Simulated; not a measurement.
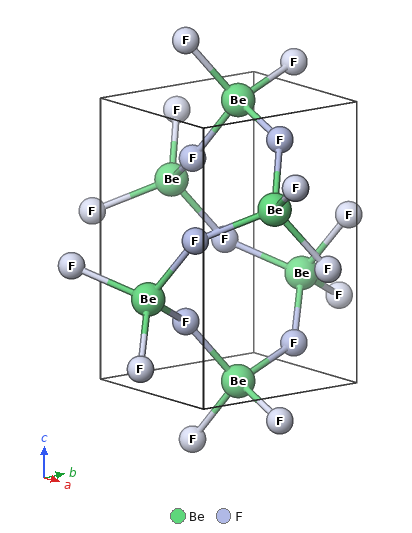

Crystal structure, ball-and-stick style, seen slightly off an axis. The conventional unit cell is drawn as a box. Bonded neighbours in the next cells are drawn too, in fainter colours.

Bond cut-offs: Be–F up to 1.95 Å (cut-off distances).

**Determine the stoichiometry.**

BeF₂. The cell holds 3 Be, 6 F, counting shared atoms by their share.

**Lattice type?**

Primitive hexagonal lattice; the crystal system is trigonal.

**What is the coordination of F?**

Each F has two Be in a bent arrangement.

**What does the coordination shell of Be look like?**

Four F in a tetrahedral arrangement.

**How far does the bonding extend?**

The bonds build a three-dimensional framework.

The model was built from an entry, possibly a prediction, of the Crystallography Open Database. Earlier steps of the study, as a rule a relaxation of our own, may have changed the cell and positions, so they can lie some per cent off the listed ones. A calculation with the program used it as input.

Timing: the PBE band structure behind this (9 atoms in its input) needed 7.9 s of wall time on 2 threads of AMD EPYC 7R13 (Zen 3), with a peak memory of 0.57 GiB. The host was shared, so the time is rough. The program was a development build.
